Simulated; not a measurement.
Start from this file.

```cif
data_structure
_symmetry_space_group_name_H-M 'P 1'
_symmetry_Int_Tables_number 1
_cell_length_a 4.5824
_cell_length_b 4.5824
_cell_length_c 3.1427
_cell_angle_alpha 90.000
_cell_angle_beta 90.000
_cell_angle_gamma 90.000
_cell_volume 65.99
loop_
_atom_site_label
_atom_site_type_symbol
_atom_site_fract_x
_atom_site_fract_y
_atom_site_fract_z
_atom_site_occupancy
Sn1 Sn 0.50000 0.50000 0.50000 1
Sn2 Sn 0.00000 0.00000 0.00000 1
O1 O 0.30494 0.30494 0.00000 1
O2 O 0.80494 0.19506 0.50000 1
O3 O 0.19506 0.80494 0.50000 1
O4 O 0.69506 0.69506 0.00000 1
```

### Work out the structure from the coordinates.

The stoichiometry is SnO$_{2}$. Its lattice is primitive tetragonal, its space group P4_2/mnm (No. 136). The arrangement is known as rutile. Cell content 2 Sn, 4 O; Z = 2. About every Sn there are six O in a distorted octahedral arrangement at 1.98 to 2.02 Å. Around each O lie three Sn at 1.98 to 2.02 Å. The bonds build a three-dimensional framework.

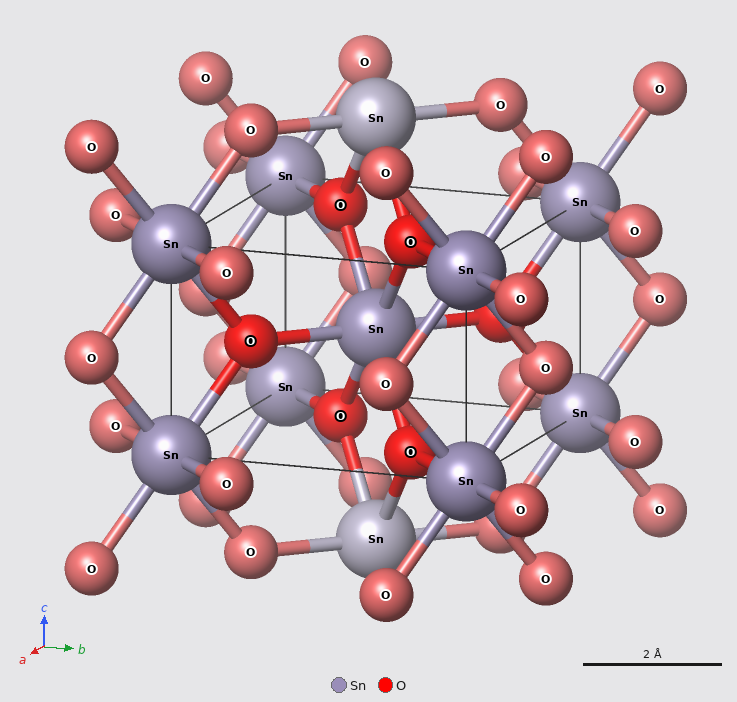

We look at a ball-and-stick model of the crystal slightly off an axis. The frame is the conventional unit cell; atoms at its boundary are shown with their periodic copies. Atoms just outside the outline that bond to atoms inside are added, in fainter colours.

The structure was taken from a structure listed in the Materials Project. It was relaxed at fixed volume with the program, DFT r2SCAN, scalar-relativistic, plane waves, PAW.

At this level of theory the cell isn't at rest (compressed, at 24 GPa), so its distances can differ from those at equilibrium, the more so the softer the solid.

Run time: the r2SCAN fixed-volume relaxation behind this (6 atoms in its input) took 53 s (wall time) on one thread of Intel Xeon 6975P-C (Granite Rapids), with a peak memory of 0.62 GiB. Launch command: `dft run input.yaml --threads 1 --pin off --max-ram 2560MiB --backend cpu --events-out ev --progress --plain --runs-dir out`. The host was shared, so the time is rough. The program was a development build.
